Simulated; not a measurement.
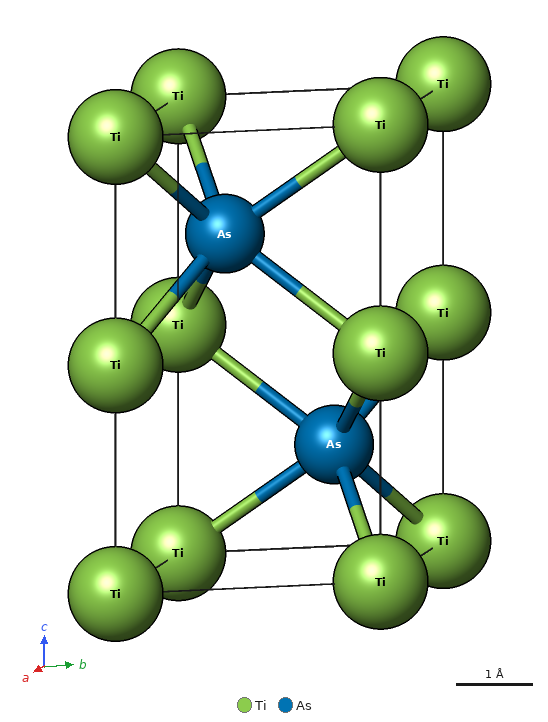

Ball-and-stick representation of a periodic structure, projected slightly off an axis. The frame is the conventional unit cell; atoms at its boundary are shown with their periodic copies. Cell: a = 3.664 Å, b = 3.664 Å, c = 6.115 Å, α = 90.00°, β = 90.00°, γ = 120.00°.

Explain the picture.

Formula: TiAs. The atoms follow space group P6_3/mmc (No. 194); the Bravais lattice is primitive hexagonal. Structure type: nickel arsenide (NiAs) type. The cell comprises 2 formula units: 2 Ti, 2 As. Each Ti has six As in an octahedral arrangement at about 2.6 Å. Each As atom has six Ti in a distorted trigonal prismatic arrangement at about 2.6 Å around it. Some metal-metal contacts may not be counted. The bonds build a three-dimensional framework.

The structure comes from a structure listed in the Materials Project. It is drawn as it came out of a relaxation with DFT PBE, scalar-relativistic, plane waves, PAW.

Timing: the PBE cell relaxation behind this (4 atoms in its input) took 49 s on one thread of Arm Neoverse V2, with a peak memory of 0.47 GiB. The host was shared, so the time is rough. The program was a development build.
